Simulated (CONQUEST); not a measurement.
## Single-point calculation of BN

System: BN (P1, 8 atoms in the cell).
Method: Kohn-Sham DFT of a periodic cell, PBE with D2, PseudoDojo NC PBE (CONQUEST 1.3).

The structure derives from a Materials Project entry.

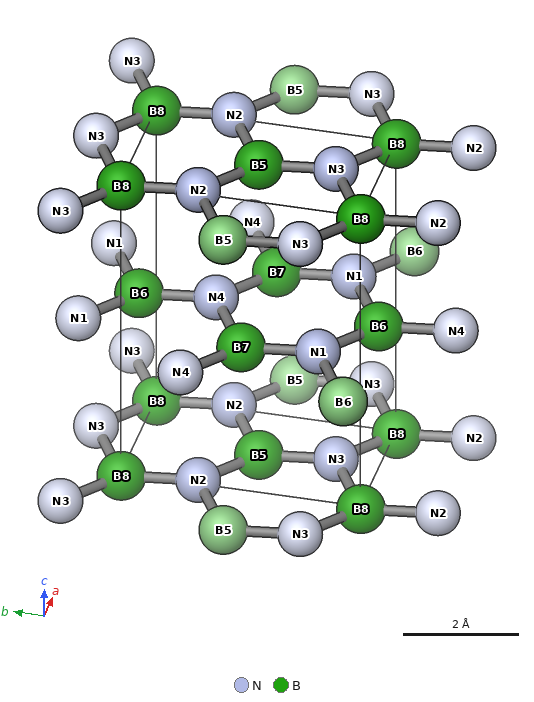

Fig. 1: The structure (ball-and-stick view of the cell of the calculation, seen at an oblique angle; neighbours outside the cell are drawn fainter; atoms are numbered from 1 in the order of the input). Near neighbours in the crystal (not all of them lie inside the picture): N has 3 B at 1.38 to 1.54 Å; B has 3 N at 1.38 to 1.54 Å.

## Input file
```
IO.Title BN
IO.Coordinates geometry.in
IO.FractionalAtomicCoords T
IO.Iprint 2
IO.Iprint_init 1
General.NumberOfSpecies 3
General.PseudopotentialType hamann
General.DistanceUnits A
General.DFT_D2 T
AtomMove.TypeOfRun static
AtomMove.FullStress T
Grid.GridCutoff 120
DM.SolutionMethod diagon
Diag.MPMesh T
Diag.GammaCentred T
Diag.MPMeshX 5
Diag.MPMeshY 3
Diag.MPMeshZ 2
Diag.kT 0.00183747
minE.SCTolerance 1e-6
Diag.SmearingType 1
Diag.MPOrder 1
SC.MaxIters 80
IO.AtomChargeOutput T
Spin.SpinPolarised T
Spin.FixSpin F
SC.LinearMixingFactor 0.3
SC.MaxPulay 8
%block ChemicalSpeciesLabel
1 14.010 N_1
2 14.010 N_2
3 10.810 B
%endblock
%block N_1
Atom.SpinNeUp 2.7500
Atom.SpinNeDn 2.2500
%endblock
%block N_2
Atom.SpinNeUp 2.3750
Atom.SpinNeDn 2.6250
%endblock
%block B
Atom.SpinNeUp 1.5000
Atom.SpinNeDn 1.5000
%endblock
```

Run on 1 thread of Intel Xeon (Sapphire Rapids), 16 GiB of memory available, shared host.

Launch command:
```bash
Conquest
```

## The program's output
```
________________________________________________________________________

                                    CONQUEST

                Concurrent Order N QUantum Electronic STructure
    ________________________________________________________________________

     Conquest lead developers:
      D.R.Bowler (UCL, NIMS), T.Miyazaki (NIMS), A.Nakata (NIMS),
      L. Truflandier (U. Bordeaux)

     Developers:
      M.Arita (NIMS), J.S.Baker (UCL), V.Brazdova (UCL), R.Choudhury (UCL),
      S.Y.Mujahed (UCL), J.T.Poulton (UCL), Z.Raza (NIMS), A.Sena (UCL),
      U.Terranova (UCL), L.Tong (UCL), A.Torralba (NIMS)

     Early development:
      I.J.Bush (STFC), C.M.Goringe (Keele), E.H.Hernandez (Keele)

     Original inspiration and project oversight:
      M.J.Gillan (Keele, UCL)
    ________________________________________________________________________

          Reading ion files

          symbol = N
          label = N
          z =      7.00000
          zval_int, zval =      5.00000
          mass =      14.0100000000000
          self_energy =      0.00000000000000
          lmax_basis, n_orbnl =    2   3
          lmax_projs, n_pjnl =    1   4
          XC functional code =      101
          symbol = N
          label = N
          z =      7.00000
          zval_int, zval =      5.00000
          mass =      14.0100000000000
          self_energy =      0.00000000000000
          lmax_basis, n_orbnl =    2   3
          lmax_projs, n_pjnl =    1   4
          XC functional code =      101
          symbol = B
          label = B
          z =      5.00000
          zval_int, zval =      3.00000
          mass =      10.8100000000000
          self_energy =      0.00000000000000
          lmax_basis, n_orbnl =    2   3
          lmax_projs, n_pjnl =    1   4
          XC functional code =      101

At line 429 of file io_module.f90 (unit = 12)
Fortran runtime error: Cannot open file 'geometry.in': No such file or directory

Error termination. Backtrace:
```

## File coords.dat
```
    2.5153400000     0.0000000000     0.0000000000
    0.0000000000     4.3398320000     0.0000000000
    0.0000000000     0.0000000000     6.0450800000
8
  0.0067760000   0.1773005000   0.5115035000 1 T T T
  0.0067760000   0.6773005000   0.0115035000 2 T T T
  0.5067760000   0.1773005000   0.0115035000 1 T T T
  0.5067760000   0.6773005000   0.5115035000 2 T T T
  0.4848385000   0.4945870000   0.9950375000 3 T T T
  0.4848385000   0.9945870000   0.4950375000 3 T T T
  0.9848385000   0.4945870000   0.4950375000 3 T T T
  0.9848385000   0.9945870000   0.9950375000 3 T T T
```

## Outcome

- outcome: refused by the program
- space group (tolerance 0.01 Å): P1 (1)

## What went wrong

Some settings of this run were drawn to be unusual or wrong (IO.Coordinates set to geometry.in). The program refused the input: “Fortran runtime error: Cannot open file 'geometry.in': No such file or directory”

Timing: the PBE+D2 single point behind this lasted 0.55 s of wall time on one thread of Intel Xeon Platinum 8488C (Sapphire Rapids). The machine was shared with other jobs, which can slow a run.
